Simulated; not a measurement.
Input of the run:

```
crystal:
  lattice:
    - [4.0422516979, -0.1150020608, -0.0511314365]
    - [-0.1145443497, 4.0261634352, 0.0]
    - [-1.0645949049, 0.030287725, 2.7914438287]
  atoms:
    - { symbol: O, position: [0.3443815586, 0.679742002, 0.6676107296] }
    - { symbol: O, position: [0.6649141113, 0.6888226747, 0.8271993309] }
    - { symbol: O, position: [0.6556184414, 0.320257998, 0.3323892704] }
    - { symbol: O, position: [0.3350858887, 0.3111773253, 0.1728006691] }
kpoints:
  mp_grid: { grid: [8, 6, 10] }
  band_path:
    path:
      - [0.0, 0.0, 0.0]
      - [0.0, 0.5, 0.0]
      - [0.0, 0.5, 0.5]
      - [0.0, 0.0, 0.5]
      - [-0.5, 0.0, 0.5]
      - [-0.5, 0.5, 0.5]
      - [-0.5, 0.5, 0.0]
      - [-0.5, 0.0, 0.0]
    npoints: 1
hamiltonian:
  xc: pbe
scf:
  occupations: { method: fermi_dirac, width: 0.02 }
  n_extra_bands: 5
output:
  forces: true
  stress: true
  eigenvalues: true
  write_density: true
  write_potential: true
  elf: true
  volumetric_format: npy
```

Run as:
```bash
dft run input.yaml --threads 4 --pin off --max-ram 4608MiB --backend cpu --events-out ev --progress --plain --runs-dir out
```

What will the density of states look like?

There is a gap; over the k points computed it is 0.92 eV. The upper group of valence states starts about 1.6 eV under the valence-band top, with a gap beneath it; it holds about 4 electrons a cell. Within the window shown, the tallest peak of the filled states lies 4.7 eV under the valence-band top, at about 4.9 states per eV and cell.

The atoms aren't at rest in this cell (largest force 0.7 eV/Å), so the relaxed material can differ. The cell is at 6 GPa in this functional.

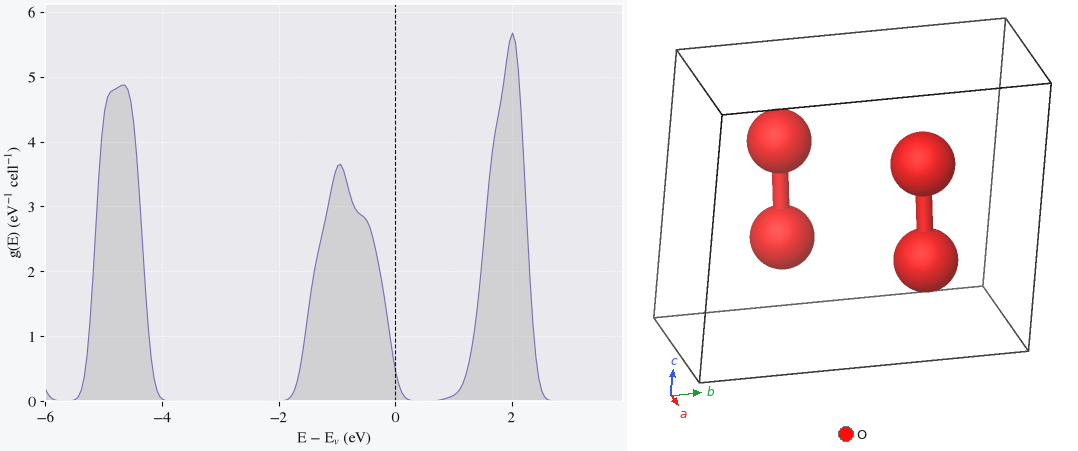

Density of states, beside the structure. Energies are counted from the top of the valence band. The curve is built from the levels of the k mesh with Gaussians 0.3 eV wide, which also blur the band edges.

Run time: the PBE single point behind this (4 atoms in its input) needed 7.1 s of wall time on 4 threads of AMD EPYC 7571. The host was shared, so the time is rough. The program was a development build.
